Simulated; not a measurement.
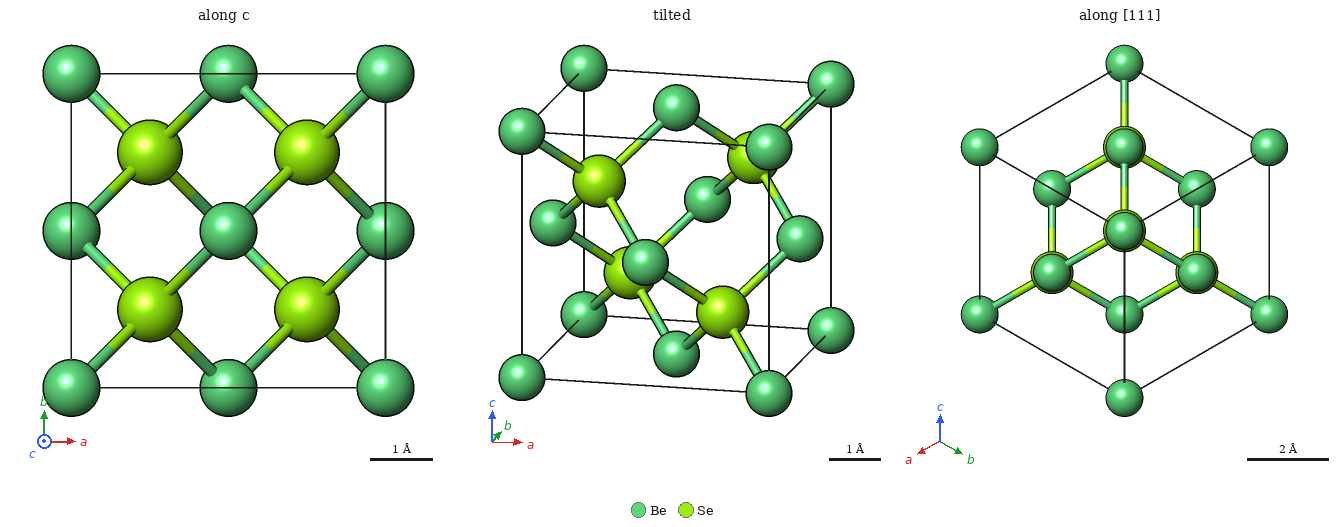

A ball-and-stick rendering, viewed along the c axis, slightly off an axis and along [111]. The lines enclose the conventional unit cell; boundary atoms appear with their images.

Cell constants: a = 5.070 Å, b = 5.070 Å, c = 5.070 Å, α = 90.00°, β = 90.00°, γ = 90.00°.

**Determine the stoichiometry.**

BeSe. The cell holds 4 Be, 4 Se, counting shared atoms by their share.

**Lattice type?**

Face-centred cubic.

**Which space group does it belong to?**

F-43m (No. 216), with Be on 4a and Se on 4d.

**Which known structure type is this?**

Zinc blende (sphalerite type).

**How many neighbours does Se have, and of what kind?**

Four Be in a tetrahedral arrangement at about 2.2 Å.

**Is the bonded network molecular, chain-like, layered or three-dimensional?**

The bonds build a three-dimensional framework.

The structure comes from a structure as deposited in the Crystallography Open Database. Earlier steps of the study may have refined or changed the cell and positions. It went into a calculation with the program.

Cost: the PBEsol single point behind this (16 atoms in its input) took 2.3 s on 4 threads of Arm Neoverse V2. Command: `dft run input.yaml --threads 4 --pin off --max-ram 5120MiB --backend cpu --events-out ev --progress --plain --runs-dir out`. The host was shared, and the program was a development build.
